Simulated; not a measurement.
Structure data:

```
CELL_PARAMETERS angstrom
3.87357 0.00000 0.00000
-1.93678 3.35461 0.00000
0.00000 0.00000 4.92178
ATOMIC_POSITIONS crystal
Te 0.33333 0.66667 0.25000
Te 0.66667 0.33333 0.75000
Pt 0.00000 0.00000 0.00000
```

> Say what kind of structure these coordinates give.

The structure is one of Te2Pt. It belongs to space group P-3m1 (No. 164) and has a primitive hexagonal lattice. Type of structure: cadmium iodide (CdI₂, 1T) type. One cell contains 2 Te, 1 Pt, 3 atoms in all. Around each Te lie three Pt in a trigonal pyramidal arrangement at 2.55 Å. Pt is linked to six Te in a distorted octahedral arrangement at 2.55 Å. The contacts within bonding distance build Te2Pt layers parallel to (001).

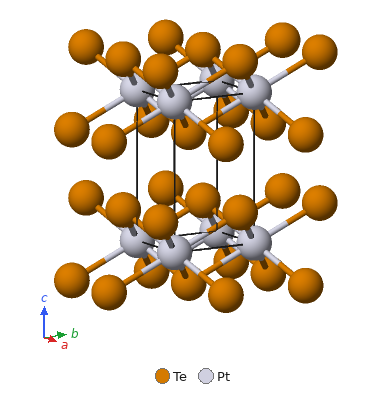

Drawn in the ball-and-stick manner and seen slightly off an axis. The outline marks the conventional unit cell. Neighbours across the faces are drawn wherever a bond reaches them.

The model was built from a structure as deposited in the Crystallography Open Database, with elements exchanged, so it need not be a known form of the compound. The cell was then strained or its atoms displaced on purpose. The program was used for an electronic-structure calculation on it.

At this level of theory the cell isn't at rest (compressed, at 24 GPa and forces up to 2.6 eV/Å), so its distances can differ from those at equilibrium, the more so the softer the solid.

The PBEsol single point behind this (3 atoms in its input) took 25 s of wall time on one thread (processor not recorded). The command was `dft run input.yaml --threads 1 --pin off --max-ram 1331MiB --backend cpu --events-out ev --progress --plain --runs-dir out`. The program was a development build.
